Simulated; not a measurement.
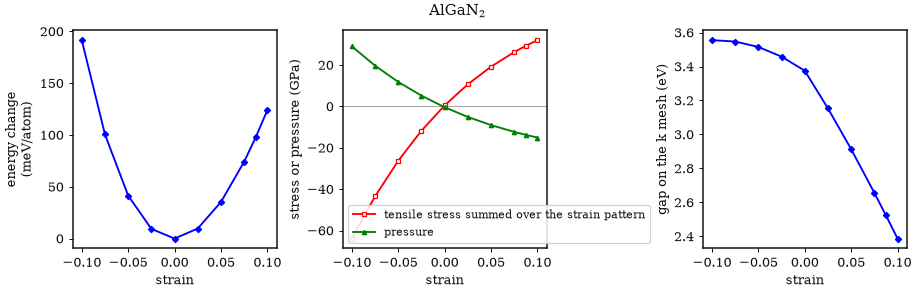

Caption: Energy change, tensile stress summed over the strain pattern, pressure and gap on the k mesh against strain for AlGaN₂, space group P3m1 (No. 156).

The energy rises on both sides of the starting structure, which is therefore the lowest of these points. The energy change is 192 meV/atom at strain −0.1000 and 124 meV/atom at 0.1000; the lowest computed point is at strain 0.0000 (0 meV/atom), in a single well. The tensile stress summed over the strain pattern rises from −63.9 GPa at strain −0.1000 to 32.0 GPa at 0.1000, and changes sign near −0.001. The pressure falls from 29.0 GPa at strain −0.1000 to −15.1 GPa at 0.1000, and changes sign near −0.002. The gap on the k mesh stays open and runs from 3.555 eV at strain −0.1000 to 2.387 eV at 0.1000.

Method: homogeneous strain of a crystal along one Voigt pattern with engineering shear, fractional coordinates fixed, by plane-wave density functional theory with PAW datasets, free energies less that of the undisturbed cell, pressure positive in compression; scalar-relativistic. Level: r2SCAN, no spin polarisation.

- wave cutoff: 500 eV
- k mesh: 12×12×6
- occupations: Gaussian
- smearing width: 0.05 eV
- k shift: (0, 0, 0) (mesh steps)
- start: as given
- strain pattern: (0, 1, 0, 0, 0, 0) (xx yy zz yz xz xy with engineering shear)

The given structure:
```
CELL_PARAMETERS angstrom
3.14528 0.00000 0.00000
-1.57264 2.72389 0.00000
0.00000 0.00000 5.09689
ATOMIC_POSITIONS crystal
Al 0.00000 0.00000 0.99926
Ga 0.66667 0.33333 0.49717
N 0.66667 0.33333 0.11180
N 0.00000 0.00000 0.62816
```

Keep in mind: reference crystal is not relaxed.

Timing: 10 of the runs behind this (r2SCAN single point; inputs of 4 atoms) took 22 to 97 s of wall time each (median 71 s), on one thread of Arm Neoverse V2 or Intel Xeon at 2.5 GHz (Skylake/Cascade Lake). Launch command: `dft run input.yaml --threads 1 --pin off --max-ram 2560MiB --backend cpu --events-out ev --progress --plain --runs-dir out`. The hosts were shared, and the program was a development build.
